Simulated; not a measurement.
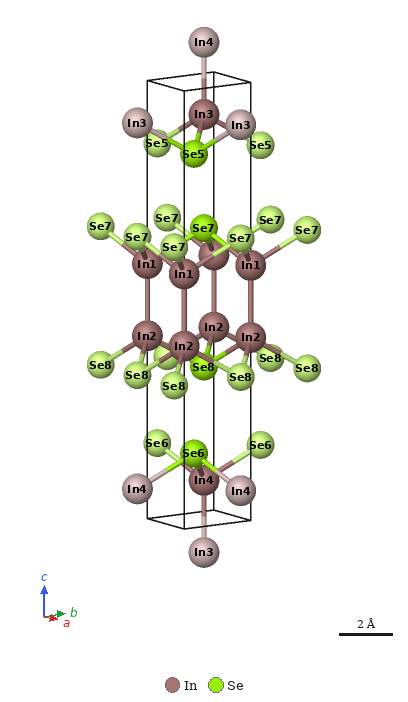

**Figure 1.** The input geometry (ball-and-stick view of the cell of the calculation, seen slightly off an axis; neighbours outside the cell are drawn fainter; atoms are numbered from 1 in the order of the input). An atom can appear more than once, as a periodic image.

Geometry relaxation, with input and output: InSe

The run: geometry relaxation of InSe (P-6m2, 8 atoms in the cell). Method and program: DFT PBEsol, scalar-relativistic, plane waves, PAW, no spin polarisation.

The structure derives from a Materials Project entry. Figures and captions count atoms from 1; the log counts them from 0 in places.

Output:
```
Engine: dft, x86_64-unknown-linux-gnu
Pseudopotentials: kind: paw
Pseudopotential: In, paw, valence charge 13, recommended cutoff 420 eV (normal), In.paw
Pseudopotential: Se, paw, valence charge 16, recommended cutoff 420 eV (normal), Se.paw
Functional definition: PBEsol
  exchange = pbesol_x
  correlation = pbesol_c
Crystal: 8 atoms, lattice volume = 234.678 Å³
Basis set: ecut = 420 eV, 4629 PW (Γ), exchange–correlation on 54×54×240 points (8 copies of the dense FFT grid, shifted against one another)
Bands: 70, of which v1, the nominal top of the filled ones, is band 58 counted from 1 (57 counted from 0)
Symmetry: 12 space group operations
Space group: P-6m2 (ITA 187), of the structure as read, at distance tolerance 6.2e-5 Å
k-points: 38 of 288 (time reversal used)
Non-local potential: In, projectors of the file, l = 0: 2, l = 1: 2, l = 2: 2, l = 3: 2
Non-local potential: Se, projectors of the file, l = 0: 2, l = 1: 2, l = 2: 3, l = 3: 1
PAW form: soft (Blöchl's): semilocal exchange-correlation on the pseudo side does not see the compensation charge
PAW frozen core: In, regenerated for the run's functional, and the local potential with it (the file was generated under x = pbe(κ = 0.804, μ = 0.2195149727645171), c = pbe(β = 0.06672455060314922))
PAW frozen core: Se, regenerated for the run's functional, and the local potential with it (the file was generated under x = pbe(κ = 0.804, μ = 0.2195149727645171), c = pbe(β = 0.06672455060314922))
PAW one-centre angular grid: In, 590 points (default); XC on 64 Gauss nodes
PAW one-centre angular grid: Se, 590 points (default); XC on 64 Gauss nodes
Initial density: superposition of atomic densities (neutral atoms: chi_scale 0, normalization atom), corrected by the library's trained network
Initial wavefunctions: pseudopotential atomic-orbital guess
Functional: x = pbesol(κ = 0.804, μ = 0.12345679012345678), c = pbesol(β = 0.046)
SCF iter   1: F=—  HF=-43802.341425 eV  |F-HF|=—  |Δ(HF+E_count)|=         —  Δρ=4.29e-3  dr2=9.08e-2  ethr=1.77e-3  ⟨swp⟩=6.3  Hψ=10608  notcnv=0  defer=2
preconditioner: auto → Resta (q_TF=auto, 2.426 Å⁻¹)  ε∞=3.3  [insulator: Δε(μ)=0.356 eV  Ē_g=13.858 eV  σ=0.020 eV  W_gap=1.00  n_scr=66 (ndim 8)  ℏωp=21.1 eV  f_vac=0.088  D(μ)=0.00/eV (n_scr^D=0)  ε∞_Penn≈3.3]
SCF iter   2: F=—  HF=-43802.320498 eV  |F-HF|=—  |Δ(HF+E_count)|=   2.09e-2  Δρ=1.45e-3  dr2=5.37e-3  ethr=7.82e-5  ⟨swp⟩=2.9  Hψ=3892  notcnv=0  defer=283
SCF iter   3: F=—  HF=-43802.319842 eV  |F-HF|=—  |Δ(HF+E_count)|=   6.56e-4  Δρ=6.43e-4  dr2=1.19e-3  ethr=4.63e-6  ⟨swp⟩=2.1  Hψ=3749  notcnv=0  defer=283
SCF iter   4: F=—  HF=-43802.319983 eV  |F-HF|=—  |Δ(HF+E_count)|=   1.41e-4  Δρ=1.82e-4  dr2=1.03e-4  ethr=1.03e-6  ⟨swp⟩=2.0  Hψ=2930  notcnv=0  defer=283
SCF iter   5: F=—  HF=-43802.320040 eV  |F-HF|=—  |Δ(HF+E_count)|=   5.70e-5  Δρ=4.28e-5  dr2=4.80e-6  ethr=8.84e-8  ⟨swp⟩=2.0  Hψ=3078  notcnv=0  defer=283
SCF iter   6: F=—  HF=-43802.320087 eV  |F-HF|=—  |Δ(HF+E_count)|=   4.74e-5  Δρ=9.97e-6  dr2=3.57e-7  ethr=4.14e-9  ⟨swp⟩=2.0  Hψ=4359  notcnv=0  defer=283
SCF iter   7: F=—  HF=-43802.320088 eV  |F-HF|=—  |Δ(HF+E_count)|=   2.81e-7  Δρ=4.16e-6  dr2=1.02e-7  ethr=8.62e-11  ⟨swp⟩=13.6  Hψ=22216  notcnv=0
SCF iter   8: F=-43802.320088 eV  HF=-43802.320088 eV  |F-HF|=7.36e-9  |Δ(HF+E_count)|=   2.19e-8  Δρ=1.55e-6  dr2=1.17e-8  ethr=8.62e-11  ⟨swp⟩=7.8  Hψ=14924  notcnv=0
SCF 1 converged in 8 iterations: F = -43802.320088 eV  dr2 = 1.17e-8
  greatest PAW one-centre occupation: 1.000 electrons in one spin orbital (limit 2), on the Se atom at site 6 (counted from 0), in its partial waves of l = 2
relax step   1: F+E_penalty+E_count = -43802.32008779 eV  Δ(F+E_penalty+E_count) = +0.000e0 eV  max|allowed force component| = 9.170e-4 eV/Å  Δτ_max = 0.0000 Å  P = -0.002 GPa  Ω = 234.678 Å³  (8 SCF iters, dr2 threshold 1.00e-7 eV, accepted)
Initial density: handed on by an earlier stage of this run
Initial wavefunctions: pseudopotential atomic-orbital guess (no wavefunctions were taken with the density)
iter 1 solved again at ethr=1.55e-8 eV; its pass at ethr=3.10e-3 eV (dr2=1.80e-5 eV) is discarded
SCF iter   1: F=—  HF=-43802.320046 eV  |F-HF|=—  |Δ(HF+E_count)|=         —  Δρ=1.54e-6  dr2=1.16e-8  ethr=1.55e-8  ⟨swp⟩=3.1  Hψ=18600  notcnv=0
preconditioner: auto → Resta (q_TF=auto, 2.426 Å⁻¹)  ε∞=3.3  [insulator: Δε(μ)=0.371 eV  Ē_g=13.890 eV  σ=0.020 eV  W_gap=1.00  n_scr=66 (ndim 8)  ℏωp=21.1 eV  f_vac=0.078  D(μ)=0.00/eV (n_scr^D=0)  ε∞_Penn≈3.3]
SCF iter   2: F=—  HF=-43802.320088 eV  |F-HF|=—  |Δ(HF+E_count)|=   4.17e-5  Δρ=9.02e-7  dr2=2.90e-9  ethr=1.00e-11  ⟨swp⟩=2.1  Hψ=4726  notcnv=0
SCF iter   3: F=—  HF=-43802.320088 eV  |F-HF|=—  |Δ(HF+E_count)|=   4.95e-9  Δρ=5.19e-7  dr2=1.11e-9  ethr=2.50e-12  ⟨swp⟩=2.0  Hψ=3232  notcnv=0
SCF iter   4: F=-43802.320088 eV  HF=-43802.320088 eV  |F-HF|=7.28e-12  |Δ(HF+E_count)|=   2.98e-9  Δρ=1.02e-7  dr2=3.81e-11  ethr=1.00e-12  ⟨swp⟩=4.8  Hψ=13041  notcnv=0
SCF 2 converged in 4 iterations: F = -43802.320088 eV  dr2 = 3.81e-11
relax step   2: F+E_penalty+E_count = -43802.32008780 eV  Δ(F+E_penalty+E_count) = -6.941e-9 eV  max|allowed force component| = 9.000e-4 eV/Å  Δτ_max = 0.0000 Å  P = -0.002 GPa  Ω = 234.678 Å³  stress off target by 2.63e-3 GPa  SCF on the basis re-selected at this cell (its energy is not comparable with the rows above)  (4 SCF iters)
```

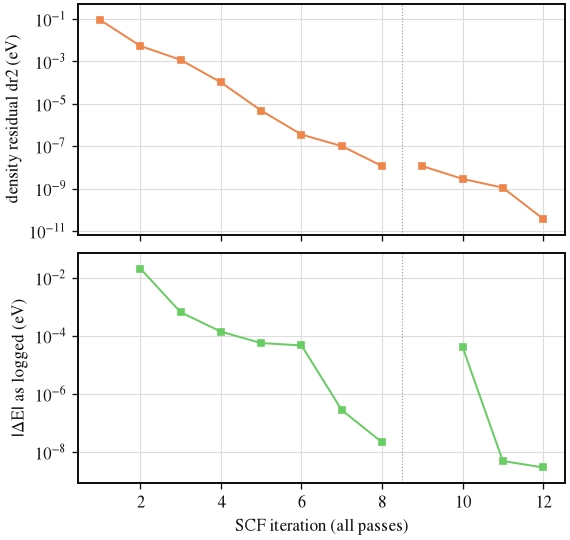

**Figure 2.** Convergence of the self-consistent field: density residual dr2 and size of the energy change against the SCF iteration. The dotted lines part the SCF passes of the relaxation: geometry steps, rejected trials and re-solves on a re-selected basis. The passes take 8 and 4 iterations.

```
basis re-selected at this cell: Δ(F+E_penalty+E_count) = -6.941e-9 eV, ΔP = +0.000 GPa vs the last step (what re-selecting the basis moved, of the pressure what is left beyond the Pulay correction that the steps carried, after the strain that the cell walked since its last selection, with what the two solves' SCF thresholds leave and, on support functions, any second-order correction that the steps lacked; it is no measure of the basis error at this ecutwfc). This SCF's stress stands 2.63e-3 GPa from its target on what of the cell is left free (relax.cell.stress_tol is 5.00e-2 GPa) and its largest allowed force component is 9.00e-4 eV/Å (relax.f_tol is 5.00e-3 eV/Å): within both
SCF converged after 4 iterations
Free energy (F): -43802.320088 eV
Harris-Foulkes:  -43802.320088 eV  (|F-HF|=7.28e-12)
Internal energy: -43802.320088 eV  (E = F + TS)
E sigma→0 (E₀):  -43802.320088 eV
Fermi energy:    7.266264 eV
--- Per-component energies (eV) ---
  E_band       = -1846.762360
  E_kinetic    = 1446.210137
  E_local      = -15854.656898  (includes V_loc(G=0)·N_el)
  E_nonlocal   = -896.879742
  E_hartree    = 7294.801806
  E_xc         = -1265.798070
  E_vxc        = -789.986827  (∫ρ·V_xc dr)
  E_paw        = -23808.206096  (= ΣΔE_a)
  E_vpaw       = -341.050362  (= ΣTr[D̂ρ^β])
  E_aug_tail   = -0.002312  (compensation charges beyond the density's cutoff)
  E_ewald      = -10722.766326
  E_core_change = 4.977412  (= ΣΔE_core)
  E_smearing   = -0.000000  (= −TS)
  E_closure    = -0.000000  (closes the sum)
  Σ components = -43802.320088   (vs F -43802.320088, Δ=0.00e0)
--- Forces (eV/Å), atoms counted from 1 ---
  atom   1  In    -0.00000000    -0.00000000    -0.00036994
  atom   2  In    -0.00000000    -0.00000000     0.00036994
  atom   3  In    -0.00000000     0.00000000     0.00041131
  atom   4  In    -0.00000000     0.00000000    -0.00041131
  atom   5  Se     0.00000000    -0.00000000     0.00087227
  atom   6  Se     0.00000000    -0.00000000    -0.00087227
  atom   7  Se     0.00000000    -0.00000000    -0.00090001
  atom   8  Se     0.00000000    -0.00000000     0.00090001
  max |Σ_I F_I| component: 2.31e-17 eV/Å
--- Stress (GPa, compression-positive) ---
       -0.002625      -0.000000       0.000000
       -0.000000      -0.002625       0.000000
        0.000000       0.000000      -0.001591
  P = ⅓ Tr σ = -0.0023 GPa (-0.023 kbar)
--- Band table (eV; the first three rows and the last of 38) ---
  k-point 0: bands = ["-40.4159", "-40.4159", "-40.4159", "-40.4159", "-40.4138", "-40.4138", "-40.4138", "-40.4138", "-40.3884", "-40.3884", "-40.3884", "-40.3884", "-40.3858", "-40.3858", "-40.3858", "-40.3858", "-40.3780", "-40.3780", "-40.3753", "-40.3753", "-7.6675", "-7.6621", "-7.4686", "-7.4686", "-7.4629", "-7.4629", "-7.3785", "-7.3785", "-7.3729", "-7.3729", "-7.3691", "-7.3691", "-7.3634", "-7.3634", "-7.1853", "-7.1853", "-7.1824", "-7.1797", "-7.1797", "-7.1715", "-6.4417", "-6.2872", "-6.1990", "-6.0377", "0.7164", "1.0465", "2.7803", "3.6562", "5.5529", "5.7408", "5.7408", "5.8151", "5.8151", "5.8970", "5.8970", "5.9781", "5.9781", "7.0808", "7.4517", "8.7291", "9.1002", "9.1711", "11.3229", "11.3229", "11.4027", "11.4027", "12.3250", "12.5623", "12.5623", "12.6848"]
  k-point 1: bands = ["-40.4159", "-40.4159", "-40.4159", "-40.4159", "-40.4138", "-40.4138", "-40.4138", "-40.4138", "-40.3884", "-40.3884", "-40.3884", "-40.3884", "-40.3858", "-40.3858", "-40.3858", "-40.3858", "-40.3780", "-40.3780", "-40.3753", "-40.3753", "-7.6675", "-7.6621", "-7.4686", "-7.4686", "-7.4629", "-7.4629", "-7.3785", "-7.3785", "-7.3729", "-7.3729", "-7.3691", "-7.3691", "-7.3634", "-7.3634", "-7.1853", "-7.1853", "-7.1797", "-7.1797", "-7.1794", "-7.1747", "-6.3874", "-6.3866", "-6.0963", "-6.0951", "0.8608", "0.8636", "3.1850", "3.1904", "5.7673", "5.7673", "5.7709", "5.7709", "5.9445", "5.9445", "5.9483", "5.9483", "6.1587", "6.1899", "8.2246", "8.2825", "9.1504", "9.1675", "11.3583", "11.3583", "11.3643", "11.3643", "12.5401", "12.5870", "12.6206", "12.6206"]
  k-point 2: bands = ["-40.4159", "-40.4159", "-40.4159", "-40.4159", "-40.4138", "-40.4138", "-40.4137", "-40.4137", "-40.3884", "-40.3884", "-40.3884", "-40.3884", "-40.3858", "-40.3858", "-40.3858", "-40.3858", "-40.3780", "-40.3780", "-40.3753", "-40.3753", "-7.6675", "-7.6621", "-7.4973", "-7.4904", "-7.4675", "-7.4618", "-7.4149", "-7.4072", "-7.3734", "-7.3712", "-7.3678", "-7.3655", "-7.3654", "-7.3597", "-7.2147", "-7.2074", "-7.1859", "-7.1803", "-7.1380", "-7.1325", "-6.3605", "-6.2132", "-6.1254", "-5.9699", "0.7665", "1.0713", "2.8132", "3.5438", "5.1761", "5.3838", "5.3876", "5.6220", "5.6410", "5.7252", "5.8172", "5.9051", "5.9096", "7.0348", "7.9889", "8.9336", "9.4958", "9.5295", "10.9630", "11.0078", "11.3903", "11.4871", "12.1325", "12.3677", "12.4957", "12.7024"]
  k-point 37: bands = ["-40.4157", "-40.4157", "-40.4157", "-40.4157", "-40.4136", "-40.4136", "-40.4136", "-40.4136", "-40.3884", "-40.3884", "-40.3884", "-40.3884", "-40.3859", "-40.3859", "-40.3859", "-40.3859", "-40.3778", "-40.3778", "-40.3752", "-40.3752", "-7.8001", "-7.7950", "-7.7034", "-7.6984", "-7.6020", "-7.5965", "-7.4906", "-7.4849", "-7.3694", "-7.3637", "-7.3281", "-7.3224", "-7.3166", "-7.3110", "-7.2234", "-7.2184", "-7.2178", "-7.2127", "-7.0132", "-7.0079", "-4.9643", "-4.9617", "-4.8937", "-4.8911", "0.8244", "0.8339", "1.5845", "1.6012", "3.0791", "3.1289", "3.3649", "3.4368", "4.4958", "4.5779", "4.6938", "4.9915", "5.2177", "5.4951", "8.6778", "8.8842", "9.3951", "9.6163", "10.1845", "10.4944", "11.2085", "11.6405", "12.7650", "12.8116", "13.5933", "13.6416"]
--- Relaxed structure (1 steps of the walk, 1 accepted, 1 SCFs on fresh bases) ---
  F+E_penalty+E_count = -43802.32008780 eV   max|allowed force component| = 9.000e-4 eV/Å   (the final SCF, on the basis selected at the relaxed cell)
  cell:  # Å, volume = 234.6781 Å³
    - [4.008233831665105, 2.8867576801512907e-11, 0.0]
    - [-2.0041169158575523, 3.4712323225157866, 0.0]
    - [0.0, 0.0, 16.8669190416]
  atoms:
    - { symbol: In, position: [-1.8503717076008884e-17, -3.238150488543893e-17, 0.5823102505] }
    - { symbol: In, position: [-1.8503717076008884e-17, -3.238150488543893e-17, 0.4176897495] }
    - { symbol: In, position: [0.3333333333333333, 0.6666666666666666, 0.9176962949000002] }
    - { symbol: In, position: [0.3333333333333333, 0.6666666666666666, 0.0823037051] }
    - { symbol: Se, position: [0.6666666666666667, 0.3333333333333333, 0.8419435274] }
    - { symbol: Se, position: [0.6666666666666667, 0.3333333333333333, 0.1580564726] }
    - { symbol: Se, position: [0.3333333333333333, 0.6666666666666666, 0.6580512581] }
    - { symbol: Se, position: [0.3333333333333333, 0.6666666666666666, 0.3419487419] }
```

Trajectory as extended XYZ (Å, eV, eV/Å), 2 frames, from step=1 to step=2:
```
8
Lattice="4.0082 0.0000 0.0000 -2.0041 3.4712 0.0000 0.0000 0.0000 16.8669" Properties=species:S:1:pos:R:3:forces:R:3 step=1 energy=-43802.32009 pressure_GPa=-0.00
In    0.0000    0.0000    9.8218    0.0000   0.0000  -0.0003
In    0.0000    0.0000    7.0451    0.0000   0.0000   0.0003
In    0.0000    2.3142   15.4787    0.0000   0.0000   0.0004
In    0.0000    2.3142    1.3882    0.0000   0.0000  -0.0004
Se    2.0041    1.1571   14.2010    0.0000   0.0000   0.0008
Se    2.0041    1.1571    2.6659    0.0000   0.0000  -0.0008
Se    0.0000    2.3142   11.0993    0.0000   0.0000  -0.0009
Se    0.0000    2.3142    5.7676    0.0000   0.0000   0.0009
8
Lattice="4.0082 0.0000 0.0000 -2.0041 3.4712 0.0000 0.0000 0.0000 16.8669" Properties=species:S:1:pos:R:3:forces:R:3 step=2 energy=-43802.32009 pressure_GPa=-0.00
In    0.0000    0.0000    9.8218    0.0000   0.0000  -0.0004
In    0.0000    0.0000    7.0451    0.0000   0.0000   0.0004
In    0.0000    2.3142   15.4787    0.0000   0.0000   0.0004
In    0.0000    2.3142    1.3882    0.0000   0.0000  -0.0004
Se    2.0041    1.1571   14.2010    0.0000   0.0000   0.0009
Se    2.0041    1.1571    2.6659    0.0000   0.0000  -0.0009
Se    0.0000    2.3142   11.0993    0.0000   0.0000  -0.0009
Se    0.0000    2.3142    5.7676    0.0000   0.0000   0.0009
```

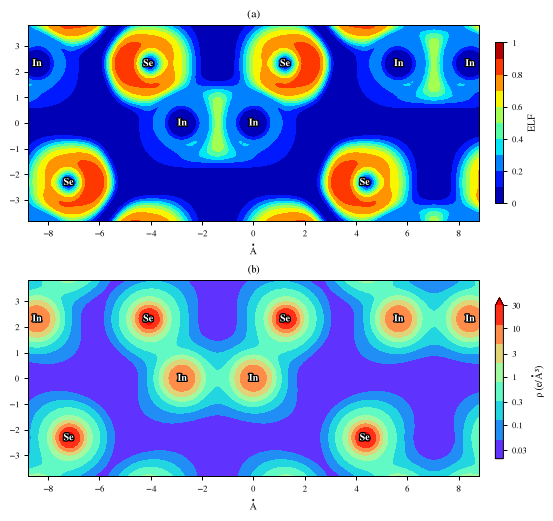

**Figure 3.** (a) electron localisation function; (b) valence electron density on the (110) plane of the conventional cell. The section cuts through In and Se sites. In–Se (2.64 Å): the density is about 0.4 e/Å³ at the midpoint; the ELF is about 0.50 at the midpoint. In–In (2.78 Å): the density is about 0.34 e/Å³ at the midpoint; the ELF is about 0.55 at the midpoint. Away from the nuclei the density in this plane falls to 0.007 e/Å³ at its lowest. The fields are those of the smooth PAW valence density.

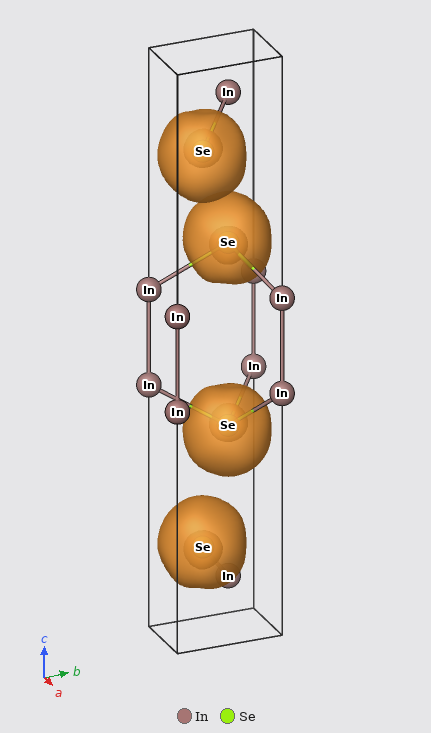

**Figure 4.** Isosurface of the ELF at 0.65 (orange), seen slightly off an axis. Only the valence region is drawn (cores and ρ < 0.01 e/Å³ removed). Sticks mark near contacts. The outline is the cell set on symmetry axes. Along the contacts the grid gives the following. In–Se (2.64 Å): the ELF is about 0.50 at the midpoint. In–In (2.78 Å): the ELF is about 0.55 at the midpoint.

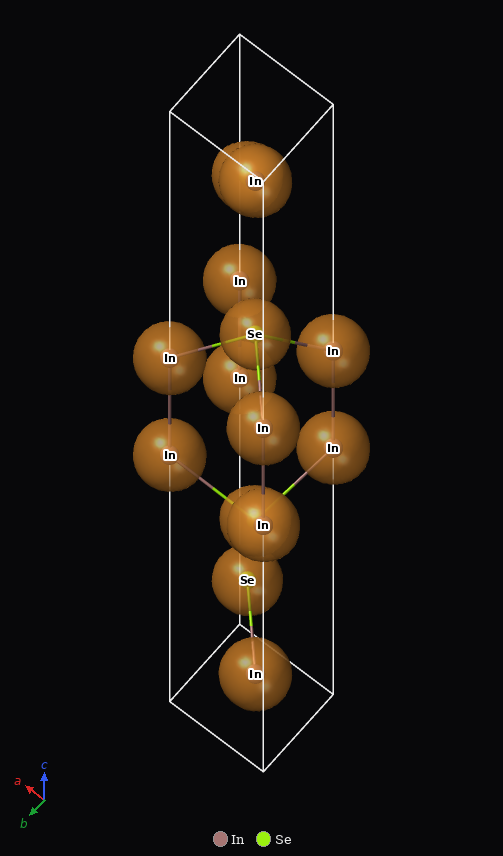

**Figure 5.** Isosurface of the valence pseudo-density at 0.8 e/Å³ (orange), seen at an oblique angle. Sticks mark near contacts. The outline is the cell set on symmetry axes. At this value the density breaks into separate islands; it holds about 70 % of the electrons treated as valence (semicore included). It is pinched off along the In–Se (2.64 Å) and In–In (2.78 Å) contacts. On the grid the lowest density along these lines, outside the cores, is 0.39 e/Å³ (In–Se, 2.64 Å) and 0.34 e/Å³ (In–In, 2.78 Å).

This output came from the following input.

Input:
```yaml
crystal:
  lattice:
    - [4.0082338317, 0.0, 0.0]
    - [-2.0041169159, 3.4712323225, 0.0]
    - [0.0, 0.0, 16.8669190416]
  atoms:
    - { symbol: In, position: [0.0, 0.0, 0.5823102505] }
    - { symbol: In, position: [0.0, 0.0, 0.4176897495] }
    - { symbol: In, position: [0.3333333333, 0.6666666667, 0.9176962949] }
    - { symbol: In, position: [0.3333333333, 0.6666666667, 0.0823037051] }
    - { symbol: Se, position: [0.6666666667, 0.3333333333, 0.8419435274] }
    - { symbol: Se, position: [0.6666666667, 0.3333333333, 0.1580564726] }
    - { symbol: Se, position: [0.3333333333, 0.6666666667, 0.6580512581] }
    - { symbol: Se, position: [0.3333333333, 0.6666666667, 0.3419487419] }
basis:
  ecutwfc: 420
kpoints:
  mp_grid: { grid: [12, 12, 2] }
hamiltonian:
  xc: pbesol
scf:
  occupations: { method: gaussian, width: 0.02 }
output:
  forces: true
  stress: true
  eigenvalues: true
  write_density: true
  write_potential: true
  elf: true
  volumetric_format: npy
relax:
  adjacent_minimum: "off"
  f_tol: 0.005
  max_steps: 80
  cell: { stress_tol: 0.05 }
```

Launch command:
```bash
dft run input.yaml --threads 4 --pin off --max-ram 10240MiB --backend cpu --events-out ev --progress --plain --runs-dir out
```

Summary:

```tsv
quantity	value
outcome	converged
space group (tolerance 0.01 Å)	P-6m2 (187)
electrons treated	116
free energy	−43802.3201 eV
Fermi energy	7.266 eV
gap on the k-point mesh	0.37 eV
pressure	0.00 GPa
final volume	234.68 Å³
largest force (length of the vector) at the end	0.001 eV/Å
final cell	a = 4.008 Å, b = 4.008 Å, c = 16.867 Å, α = 90.00°, β = 90.00°, γ = 120.00°
hardware	4 threads of Intel Xeon @ 2.60GHz (Ice Lake), 24 GiB of memory available, shared host
wall time	24 s (CPU time 92 s)
peak memory	0.96 GiB
```
